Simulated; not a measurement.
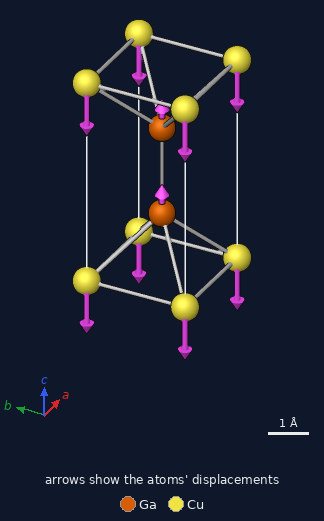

Lattice vibrations of solid Ga2Cu at 0.98 times its rest volume, at the zone centre. The optical levels lie at 74 (×2), 154 (×2), 199, 247 cm⁻¹. One mode is drawn. The pink arrows give the relative displacements of the atoms. A ball-and-stick model of the cell of the calculation, seen from a free direction.

Theory: DFT PBEsol, scalar-relativistic, plane waves, PAW. Settings: plane-wave cutoff 420 eV; k-point mesh 16 × 16 × 8; occupations fermi dirac; smearing width 0.15 eV; no spin polarisation.

The frequencies depend somewhat on the k-mesh and the smearing.

### Which of these frequencies is the drawn mode's?

The level at 199 cm⁻¹. This is the A₂u mode, optical level 3 of 4, counted from below, infrared-active by symmetry. The Cu sublattice moves against the Ga sublattice, along c; the kinetic energy is shared as Cu 69 %, Ga 31 %. The crystal is a metal, so free carriers screen the infrared response.

Time and hardware: the PBEsol phonon run behind this took 3.2 min of wall time on one thread of Arm Neoverse V2, with a peak memory of 1.9 GiB. The host was shared, and the program was a development build.
